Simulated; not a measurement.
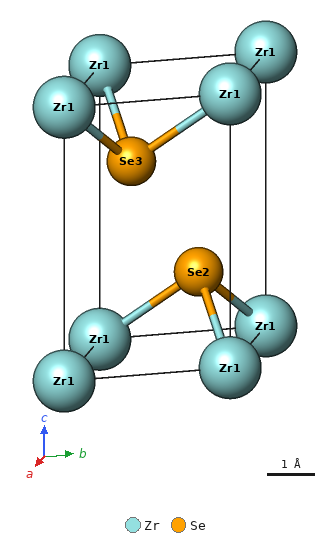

Figure 1. The structure as given in the input (ball-and-stick view of the cell of the calculation, seen slightly off an axis; atoms are numbered from 1 in the order of the input). Near neighbours in the crystal (not all of them lie inside the picture): Zr has 6 Se at 2.68 Å; Se has 3 Zr at 2.68 Å.

**Run report: ZrSe2, band-structure calculation**

The run: band-structure calculation of ZrSe2 (P-3m1, 3 atoms in the cell). Method and program: DFT PBE+D3(BJ), spin-orbit coupling, plane waves, PAW.

The structure derives from an entry of the Crystallography Open Database. Figures and captions count atoms from 1; the log counts them from 0 in places.

## The input
```yaml
crystal:
  lattice:
    - [3.7361353414, 0.0, 0.0]
    - [-1.8680676707, 3.2355881177, 0.0]
    - [0.0, 0.0, 6.0364082707]
  atoms:
    - { symbol: Zr, position: [0.0, 0.0, 0.0] }
    - { symbol: Se, position: [0.3333333333, 0.6666666667, 0.2647471439] }
    - { symbol: Se, position: [0.6666666667, 0.3333333333, 0.7352528561] }
basis:
  ecutwfc: 420
kpoints:
  mp_grid: { grid: [15, 15, 8] }
  band_path:
    path:
      - [[0.0, 0.0, 0.0], [0.5, 0.0, 0.0], [0.33333333, 0.33333333, 0.0], [0.0, 0.0, 0.0], [0.0, 0.0, 0.5], [0.5, 0.0, 0.5], [0.33333333, 0.33333333, 0.5], [0.0, 0.0, 0.5]]
      - [[0.5, 0.0, 0.5], [0.5, 0.0, 0.0]]
      - [[0.33333333, 0.33333333, 0.5], [0.33333333, 0.33333333, 0.0]]
    npoints: 10
hamiltonian:
  xc: pbe
  dispersion: d3bj
scf:
  occupations: { method: gaussian, width: 0.1 }
output:
  forces: true
  stress: true
  eigenvalues: true
  populations: true
  dos: { projected: true, de: 0.02 }
  bader: false
  write_density: true
  write_potential: true
  elf: true
  volumetric_format: npy
magnetization:
  noncollinear: true
  spin_orbit: true
```

Run on 2 threads of Arm Neoverse V2, 24 GiB of memory available, shared host.

Launch command:
```bash
dft run input.yaml --threads 2 --pin off --max-ram 5120MiB --backend cpu --events-out ev --progress --plain --runs-dir out
```

## Log
```
Engine: dft, aarch64-unknown-linux-gnu
Pseudopotentials: kind: paw_fr
Pseudopotential: Zr, paw_fr, valence charge 12, recommended cutoff 420 eV (normal), Zr.paw#standard-fr
Pseudopotential: Se, paw_fr, valence charge 16, recommended cutoff 420 eV (normal), Se.paw#standard-fr
Functional definition: PBE
  parameter kappa = 0.804
  parameter beta = 0.06672455060314922
  exchange = pbe_x(kappa = kappa, mu = beta*pi^2/3)
  correlation = pbe_c(beta = beta)
non-collinear run that drives no moment, with spin-orbit: no starting moment large enough to seed its density (crystal.atoms[].spin), no starting occupations that ask for one, no magnetisation constraint and no magnetic field, so the semilocal B_xc is pinned to zero
Crystal: 3 atoms, lattice volume = 72.972 Å³
Basis set: ecut = 420 eV, 1413 PW (Γ), exchange–correlation on 50×50×90 points (8 copies of the dense FFT grid, shifted against one another)
Bands: 54, of which v1, the nominal top of the filled ones, is band 44 counted from 1 (43 counted from 0)
Symmetry: 12 space group operations + 12 with time reversal
Magnetic group: BNS 164.86 (UNI 1316), of the structure as read, at distance tolerance 4.2e-5 Å
k-points: 192 of 1800
Projection manifold: j_resolved (fully-relativistic pseudo-atomic orbitals)
Non-local potential: Zr, projectors of the file, l = 0: 3, l = 1: 4, l = 2: 4, l = 3: 4
Non-local potential: Se, projectors of the file, l = 0: 2, l = 1: 4, l = 2: 6, l = 3: 2
PAW form: soft (Blöchl's): semilocal exchange-correlation on the pseudo side does not see the compensation charge
PAW one-centre angular grid: Zr, 590 points (default); XC on 64 Gauss nodes
PAW one-centre angular grid: Se, 590 points (default); XC on 96 Gauss nodes
Initial density: superposition of atomic densities (chi_scale 0.1, normalization cell, long waves kept (reshape's long-wave potential 0.06 eV rms))
Initial wavefunctions: pseudopotential atomic-orbital guess
Functional: x = pbe(κ = 0.804, μ = 0.2195149727645171), c = pbe(β = 0.06672455060314922)
SCF iter   1: F=—  HF=-15131.834763 eV  |F-HF|=—  |Δ(HF+E_count)|=         —  Δρ=9.18e-2  dr2=2.46e1  dr2_m=0.00e0 (ungated)  ethr=3.10e-3  |M|=0.00e0 ∫|m|=0.00e0 μB  |m|>n=0.0e0 m-floor=0.0e0 τ_xc=0.0e0  β_m=0.30  ⟨swp⟩=7.1  Hψ=22784  notcnv=0
preconditioner: auto → Kerker (q_TF=auto, 2.508 Å⁻¹)  [metal: Δε(μ)=0.018 eV  Ē_g=7.049 eV  σ=0.100 eV  W_gap=0.10  n_scr=22 (ndim 8)  ℏωp=17.4 eV  f_vac=0.011  D(μ)=1.65/eV (n_scr^D=8)]
spin=Noncollinear: Kerker preconditioning applied to the charge; magnetization (m_x, m_y, m_z) channels mix plain (no charge-response kernel on spin).
SCF iter   2: F=—  HF=-15129.615389 eV  |F-HF|=—  |Δ(HF+E_count)|=    2.22e0  Δρ=4.41e-2  dr2=6.77e0  dr2_m=0.00e0 (ungated)  ethr=3.10e-3  |M|=0.00e0 ∫|m|=0.00e0 μB  |m|>n=0.0e0 m-floor=0.0e0 τ_xc=0.0e0  β_m=0.41  ⟨swp⟩=2.6  Hψ=8119  notcnv=0  defer=760
SCF iter   3: F=—  HF=-15128.741083 eV  |F-HF|=—  |Δ(HF+E_count)|=   8.74e-1  Δρ=2.16e-2  dr2=1.53e0  dr2_m=0.00e0 (ungated)  ethr=3.10e-3  |M|=0.00e0 ∫|m|=0.00e0 μB  |m|>n=0.0e0 m-floor=0.0e0 τ_xc=0.0e0  β_m=0.58  ⟨swp⟩=2.0  Hψ=6553  notcnv=0  defer=756
SCF iter   4: F=—  HF=-15128.427560 eV  |F-HF|=—  |Δ(HF+E_count)|=   3.14e-1  Δρ=9.63e-3  dr2=1.29e-1  dr2_m=0.00e0 (ungated)  ethr=3.10e-3  |M|=0.00e0 ∫|m|=0.00e0 μB  |m|>n=0.0e0 m-floor=0.0e0 τ_xc=0.0e0  β_m=0.73  ⟨swp⟩=2.1  Hψ=7226  notcnv=0  defer=764
SCF iter   5: F=—  HF=-15128.402370 eV  |F-HF|=—  |Δ(HF+E_count)|=   2.52e-2  Δρ=3.34e-3  dr2=1.63e-2  dr2_m=0.00e0 (ungated)  ethr=2.93e-4  |M|=0.00e0 ∫|m|=0.00e0 μB  |m|>n=0.0e0 m-floor=0.0e0 τ_xc=0.0e0  β_m=0.87  ⟨swp⟩=2.0  Hψ=7130  notcnv=0  defer=762
SCF iter   6: F=—  HF=-15128.405988 eV  |F-HF|=—  |Δ(HF+E_count)|=   3.62e-3  Δρ=2.12e-3  dr2=8.52e-3  dr2_m=0.00e0 (ungated)  ethr=3.70e-5  |M|=0.00e0 ∫|m|=0.00e0 μB  |m|>n=0.0e0 m-floor=0.0e0 τ_xc=0.0e0  β_m=0.92  ⟨swp⟩=3.0  Hψ=9601  notcnv=0  defer=762
SCF iter   7: F=—  HF=-15128.405492 eV  |F-HF|=—  |Δ(HF+E_count)|=   4.95e-4  Δρ=6.53e-4  dr2=6.12e-4  dr2_m=0.00e0 (ungated)  ethr=1.94e-5  |M|=0.00e0 ∫|m|=0.00e0 μB  |m|>n=0.0e0 m-floor=0.0e0 τ_xc=0.0e0  β_m=0.96  ⟨swp⟩=2.0  Hψ=5829  notcnv=0  defer=762
SCF iter   8: F=—  HF=-15128.405612 eV  |F-HF|=—  |Δ(HF+E_count)|=   1.20e-4  Δρ=1.55e-4  dr2=3.01e-5  dr2_m=0.00e0 (ungated)  ethr=1.39e-6  |M|=0.00e0 ∫|m|=0.00e0 μB  |m|>n=0.0e0 m-floor=0.0e0 τ_xc=0.0e0  β_m=0.98  ⟨swp⟩=2.0  Hψ=5893  notcnv=0  defer=762
SCF iter   9: F=—  HF=-15128.405636 eV  |F-HF|=—  |Δ(HF+E_count)|=   2.39e-5  Δρ=4.14e-5  dr2=1.88e-6  dr2_m=0.00e0 (ungated)  ethr=6.83e-8  |M|=0.00e0 ∫|m|=0.00e0 μB  |m|>n=0.0e0 m-floor=0.0e0 τ_xc=0.0e0  β_m=0.99  ⟨swp⟩=2.0  Hψ=6573  notcnv=0  defer=762
SCF iter  10: F=—  HF=-15128.405639 eV  |F-HF|=—  |Δ(HF+E_count)|=   2.83e-6  Δρ=2.16e-5  dr2=8.47e-7  dr2_m=0.00e0 (ungated)  ethr=4.28e-9  |M|=0.00e0 ∫|m|=0.00e0 μB  |m|>n=0.0e0 m-floor=0.0e0 τ_xc=0.0e0  β_m=1.00  ⟨swp⟩=2.0  Hψ=6757  notcnv=0  defer=762
SCF iter  11: F=-15128.405639 eV  HF=-15128.405639 eV  |F-HF|=1.85e-9  |Δ(HF+E_count)|=   6.82e-9  Δρ=2.90e-6  dr2=7.09e-9  dr2_m=0.00e0 (ungated)  ethr=2.27e-10  |M|=0.00e0 ∫|m|=0.00e0 μB  |m|>n=0.0e0 m-floor=0.0e0 τ_xc=0.0e0  ⟨swp⟩=12.6  Hψ=35968  notcnv=0
SCF 1 converged in 11 iterations: F = -15128.405639 eV  dr2 = 7.09e-9
  greatest PAW one-centre occupation: 0.999 electrons in one spin orbital (limit 2), on the Se atom at site 2 (counted from 0), in its partial waves of l = 2
```

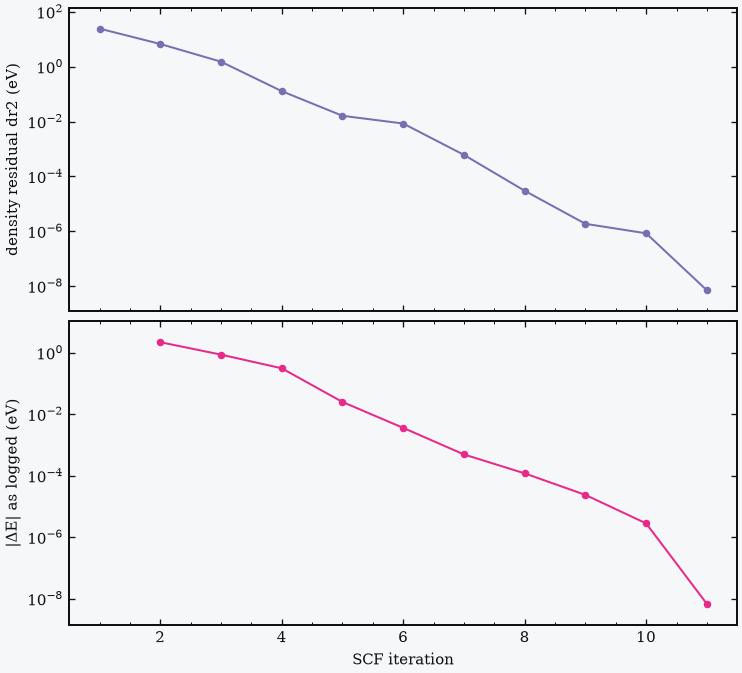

Figure 2. Convergence of the self-consistent field: density residual dr2 and size of the energy change against the SCF iteration. The residual falls at every step.

```
NSCF: frozen V_eff on 93 k-points
SCF converged after 11 iterations
Magnetization: |M| = 0.0000 μB,  M = (+0.0000, +0.0000, +0.0000) μB
Absolute magnetization: 0.0000 μB (∫|m|)
  site 0: m = (+0.0000, +0.0000, +0.0000) μB, |m| = 0.0000 μB  (R = 1.11 Å)
  site 1: m = (+0.0000, +0.0000, +0.0000) μB, |m| = 0.0000 μB  (R = 1.11 Å)
  site 2: m = (+0.0000, +0.0000, +0.0000) μB, |m| = 0.0000 μB  (R = 1.11 Å)
Free energy (F): -15128.405639 eV
Harris-Foulkes:  -15128.405639 eV  (|F-HF|=1.85e-9)
Internal energy: -15128.404716 eV  (E = F + TS)
E sigma→0 (E₀):  -15128.405177 eV
Entropy (-TS):   -0.000923 eV (-0.308 meV/atom)
Fermi energy:    9.782201 eV
--- Per-component energies (eV) ---
  E_band       = -861.210737
  E_kinetic    = 571.302924
  E_local      = -5594.080112  (includes V_loc(G=0)·N_el)
  E_nonlocal   = -1113.352484
  E_hartree    = 2652.586528
  E_xc         = -371.625668
  E_vxc        = -389.279824  (∫ρ·V_xc dr)
  E_paw        = -6777.025651  (= ΣΔE_a)
  E_vpaw       = 359.025490  (= ΣTr[D̂ρ^β])
  E_aug_tail   = -0.001161  (compensation charges beyond the density's cutoff)
  E_ewald      = -4494.991887
  E_disp       = -1.217204  (pairwise vdW)
  E_smearing   = -0.000923  (= −TS)
  E_closure    = 0.000000  (closes the sum)
  Σ components = -15128.405639   (vs F -15128.405639, Δ=0.00e0)
--- Forces (eV/Å), atoms counted from 1 ---
  atom   1  Zr    -0.00000000     0.00000000     0.00000000
  atom   2  Se     0.00000000     0.00000000     0.00917074
  atom   3  Se     0.00000000    -0.00000000    -0.00917074
  max |Σ_I F_I| component: 5.25e-31 eV/Å
--- Stress (GPa, compression-positive) ---
       -0.046622       0.000000      -0.000000
        0.000000      -0.046622      -0.000000
       -0.000000      -0.000000       0.015480
  P = ⅓ Tr σ = -0.0259 GPa (-0.259 kbar)
--- Band table (eV; the first three rows and the last of 192) ---
  k-point 0: bands = ["-39.7939", "-39.7939", "-37.9111", "-37.9111", "-37.9106", "-37.9106", "-37.9050", "-37.9050", "-37.9049", "-37.9049", "-37.0180", "-37.0180", "-37.0175", "-37.0175", "-37.0171", "-37.0171", "-37.0165", "-37.0165", "-37.0094", "-37.0094", "-37.0093", "-37.0093", "-18.9878", "-18.9878", "-17.2657", "-17.2657", "-17.1794", "-17.1794", "-3.8117", "-3.8117", "-2.4097", "-2.4097", "4.5959", "4.5959", "6.9249", "6.9249", "7.0610", "7.0610", "9.3423", "9.3423", "9.8028", "9.8028", "9.8735", "9.8735", "10.6917", "10.6917", "10.7057", "10.7057", "10.9978", "10.9978", "13.6544", "13.6544", "13.7772", "13.7772"]
  k-point 1: bands = ["-39.7939", "-39.7939", "-37.9111", "-37.9111", "-37.9106", "-37.9106", "-37.9050", "-37.9050", "-37.9049", "-37.9049", "-37.0180", "-37.0180", "-37.0176", "-37.0176", "-37.0171", "-37.0171", "-37.0165", "-37.0165", "-37.0094", "-37.0094", "-37.0093", "-37.0093", "-18.9878", "-18.9878", "-17.2657", "-17.2657", "-17.1794", "-17.1794", "-3.7720", "-3.7720", "-2.4743", "-2.4743", "4.7316", "4.7316", "6.9364", "6.9364", "7.0717", "7.0717", "9.1584", "9.1584", "9.5950", "9.5950", "9.7605", "9.7605", "10.6911", "10.6911", "10.6999", "10.6999", "11.1771", "11.1771", "13.7307", "13.7307", "13.8585", "13.8585"]
  k-point 2: bands = ["-39.7939", "-39.7939", "-37.9110", "-37.9110", "-37.9107", "-37.9107", "-37.9050", "-37.9050", "-37.9049", "-37.9049", "-37.0179", "-37.0179", "-37.0176", "-37.0176", "-37.0170", "-37.0170", "-37.0166", "-37.0166", "-37.0094", "-37.0094", "-37.0093", "-37.0093", "-18.9879", "-18.9879", "-17.2659", "-17.2659", "-17.1794", "-17.1794", "-3.6581", "-3.6581", "-2.6467", "-2.6467", "5.1125", "5.1125", "6.9650", "6.9650", "7.0986", "7.0986", "8.4675", "8.4675", "9.3803", "9.3803", "9.6615", "9.6615", "10.6792", "10.6792", "10.6853", "10.6853", "11.3780", "11.3780", "13.9198", "13.9198", "14.0594", "14.0594"]
  k-point 191: bands = ["-39.7800", "-39.7800", "-37.9108", "-37.9108", "-37.9101", "-37.9101", "-37.9045", "-37.9045", "-37.9037", "-37.9037", "-37.0177", "-37.0177", "-37.0175", "-37.0175", "-37.0168", "-37.0168", "-37.0153", "-37.0153", "-37.0088", "-37.0088", "-37.0086", "-37.0086", "-19.0531", "-19.0531", "-17.3374", "-17.3374", "-17.2760", "-17.2760", "-2.4941", "-2.4941", "-2.4737", "-2.4737", "5.6768", "5.6768", "5.7487", "5.7487", "6.2420", "6.2420", "6.9472", "6.9472", "7.5136", "7.5136", "7.5548", "7.5548", "11.5385", "11.5385", "11.6581", "11.6581", "11.7547", "11.7547", "14.6776", "14.6776", "14.6956", "14.6956"]
--- Löwdin populations: 3 sites ---
  site symbol       q [e]
     0     Zr     11.3036
     1     Se     16.2847
     2     Se     16.2847
  spilling = 0.002886 (of n_electrons = 44.000000)
```

## File populations.tsv
```
# site	symbol	l	j	q
# orbitals = lowdin
# n_electrons = 44.000000
# spilling = 0.002886
0	Zr	0_4S	0.5	1.968521
0	Zr	0_5S	0.5	0.534009
0	Zr	1_4P	0.5	1.998501
0	Zr	1_4P	1.5	3.996538
0	Zr	2_4D	1.5	1.163655
0	Zr	2_4D	2.5	1.642402
1	Se	0_4S	0.5	1.809924
1	Se	1_4P	0.5	1.524703
1	Se	1_4P	1.5	2.950303
1	Se	2_3D	1.5	3.999892
1	Se	2_3D	2.5	5.999865
2	Se	0_4S	0.5	1.809924
2	Se	1_4P	0.5	1.524703
2	Se	1_4P	1.5	2.950303
2	Se	2_3D	1.5	3.999892
2	Se	2_3D	2.5	5.999865
```

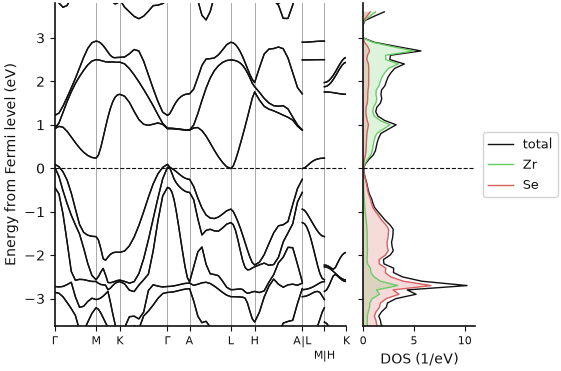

Figure 3. Band structure along Γ–M–K–Γ–A–L–H–A|L–M|H–K and density of states (projected on Löwdin-orthogonalised atomic shells), with energies from the Fermi level. Bands cross the Fermi level: a metal at this level of theory.

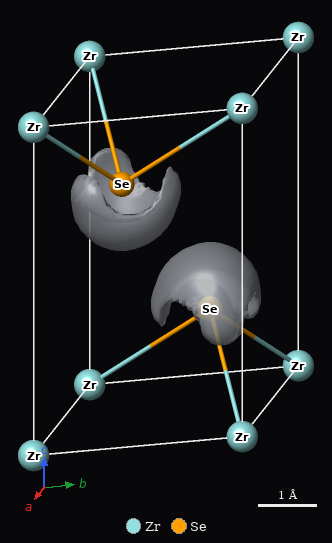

Figure 4. Isosurface of the electron localisation function at 0.8 (grey), seen slightly off an axis. Core shells and regions of very low density are left out. Sticks mark near contacts. The outline is the cell set on symmetry axes. Values along some short contacts: Zr–Se (2.68 Å): the ELF is about 0.45 at the midpoint (no shared pair; the contact is polar). In a PAW calculation such maps are meaningful between the atoms, not at the nuclei.

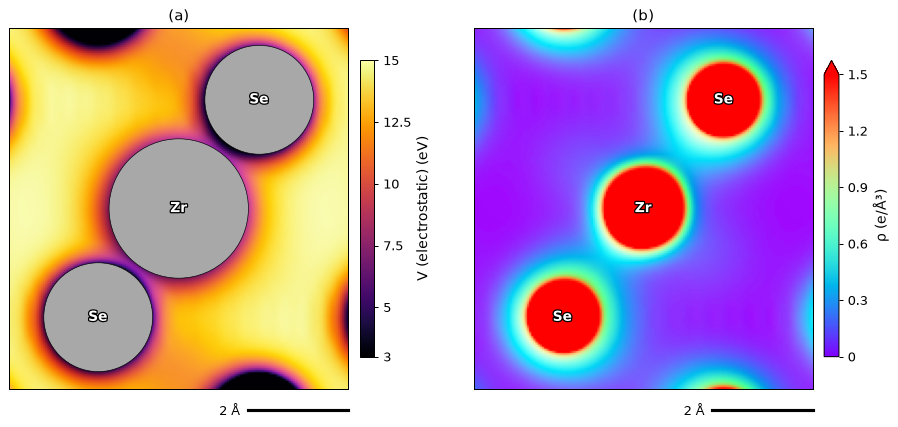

Figure 5. (a) electrostatic potential energy of an electron; (b) valence pseudo-density on the (110) plane of the conventional cell. Grey discs, where drawn, cover atomic cores. The section cuts through Zr and Se sites. Zr–Se (2.68 Å): ρ is about 0.39 e/Å³ halfway. Away from the nuclei the density in this plane falls to 0.01 e/Å³ at its lowest. Outside the cores the potential energy rises away from the atoms and is highest about 2.6 Å from the nearest atoms; outside the discs it spans about 11 eV, and its zero is arbitrary.

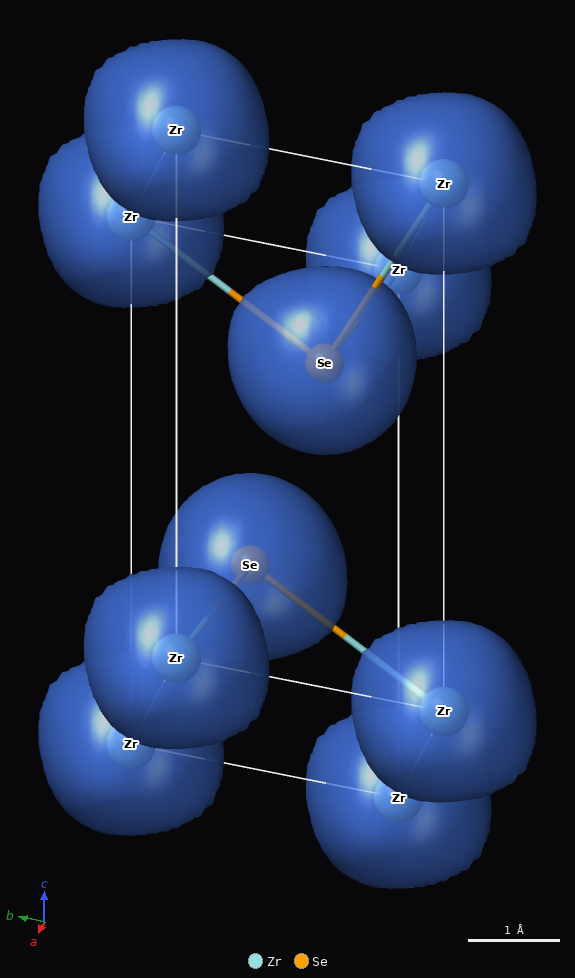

Figure 6. Isosurface of the valence charge density (pseudo) at 0.5 e/Å³ (blue), seen at an oblique angle. Sticks mark near contacts. The outline is the cell set on symmetry axes. At this value the density breaks into separate islands; it holds about 80 % of the electrons treated as valence (semicore included). It is pinched off along the Zr–Se (2.68 Å) contacts. On the grid the lowest density along these lines, outside the cores, is 0.39 e/Å³ (Zr–Se, 2.68 Å).

## Summary

```json
{"quantity": "outcome", "value": "converged"}
{"quantity": "space group (tolerance 0.01 Å)", "value": "P-3m1 (164)"}
{"quantity": "electrons treated", "value": "44"}
{"quantity": "free energy", "value": "−15128.4056 eV"}
{"quantity": "Fermi energy", "value": "9.782 eV"}
{"quantity": "gap on the k-point mesh", "value": "none (metallic)"}
{"quantity": "net moment of the cell", "value": "0.00 μB"}
{"quantity": "integrated absolute moment", "value": "0.00 μB"}
{"quantity": "pressure", "value": "−0.03 GPa"}
{"quantity": "largest force (length of the vector)", "value": "0.009 eV/Å"}
{"quantity": "wall time", "value": "1.8 min (CPU time 3.5 min)"}
{"quantity": "peak memory", "value": "1.3 GiB"}
```
